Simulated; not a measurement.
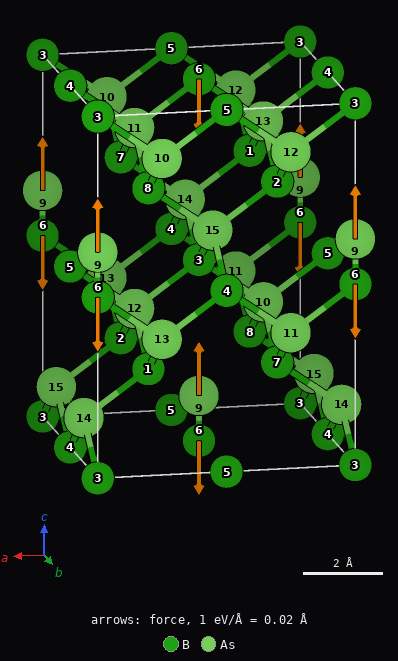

Starting geometry of a defect cell of composition B8As7 (cell charge +3) (started half-way along a vacancy jump, in the symmetry of that start) with the computed forces as orange arrows. The picture is a ball-and-stick view of the conventional cell (2 times the calculation's cell) (origin shifted), seen from a free direction. Lengths and directions refer to the drawn axes.

These are results of DFT PBEsol, scalar-relativistic, plane waves, PAW, not measurements. Set-up: plane-wave cutoff 420 eV; k-point mesh 4 × 4 × 4; occupations gaussian; smearing width 0.05 eV; no spin polarisation; atoms relaxed in a fixed cell; force threshold 0.02 eV/Å; at most 60 steps.

Is this structure relaxed? If not, where do the atoms go?

It isn't relaxed: the largest force vector, on B atoms, is 73.66 eV/Å. The final displacements follow the starting forces only in part (cosine between the two patterns 0.62). Over 5 accepted moves (6 points after the start) the energy falls by 17.776 eV per cell of the calculation. Largest force component: 74 eV/Å at the start, 0.013 eV/Å at the end. The line search rejected the trial step at point 4 of the run, counted from 0. The atom that moves furthest is B6 (0.54 Å along −c). Largest moves by element: B 0.54 Å, As 0.30 Å. The lattice vectors keep their values. Near-neighbour distances that change, for instance: B6–As9 1.192 → 1.997 Å, As9–As11 2.920 → 3.443 Å, As11–As13 3.371 → 3.059 Å, B5–As10 2.065 → 1.962 Å. Bond angles that change, for instance: B7–As11–B8 109.5° → 127.6°, As11–B6–As13 109.5° → 127.3°, B7–As10–B8 109.5° → 94.2°.

Limits of the set-up: the periodic images lie only 6.7 Å apart, so the values are limited by the cell's size; the cell is charged, on a uniform background, and energies carry no finite-size correction.

Timing: the PBEsol relaxation behind this (15 atoms in its input) needed 58 s (wall time) on 4 threads of Arm Neoverse V2, with a peak memory of 0.81 GiB. Launch command: `dft run input.yaml --threads 4 --pin off --max-ram 9216MiB --backend cpu --events-out ev --progress --plain --runs-dir out`. The host was shared, so the time is rough. The program was a development build.
